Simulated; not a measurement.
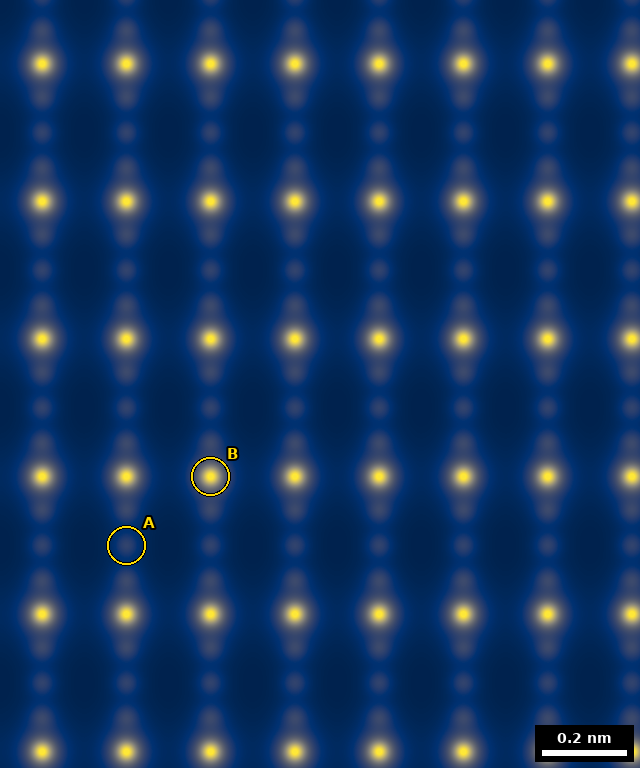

Map of the projected electrostatic potential of BiF$_{3}$ (Fm-3m, No. 225) along [211]. Computed as the sum of neutral-atom potentials (tabulated electron scattering factors, B = 0.5 Å²) projected along the beam and smoothed by 0.25 Å; brighter is more positive. Structure used: coordinates from a relaxation with DFT, PAW plane waves, r2scan.

Space group Fm-3m (No. 225). a = 5.709 Å, b = 5.709 Å, c = 5.709 Å, α = 90.00°, β = 90.00°, γ = 90.00°
```json
{"atom": "Bi", "site": "4a", "symmetry": "m-3m", "x": "0.0000", "y": "0.0000", "z": "0.0000"}
{"atom": "F", "site": "4b", "symmetry": "m-3m", "x": "0.5000", "y": "0.0000", "z": "0.0000"}
{"atom": "F", "site": "8c", "symmetry": "-43m", "x": "0.2500", "y": "0.7500", "z": "0.7500"}
```

Question: Name the elements in each circled column.

Answer: A: F (1 F per 6.99 Å along the beam; about 20 % of the brightest peak). B: Bi (1 Bi per 6.99 Å along the beam; the brightest kind). Brightness is counted from the darkest point of the image.

The run behind this (4 atoms in its input) took 41 s (wall time) on 2 threads of Arm Neoverse N1, with a peak memory of 0.53 GiB. The command was `dft run input.yaml --threads 2 --pin off --max-ram 2560MiB --backend cpu --events-out ev --progress --plain --runs-dir out`. The host was shared with other jobs. The program was a development build.
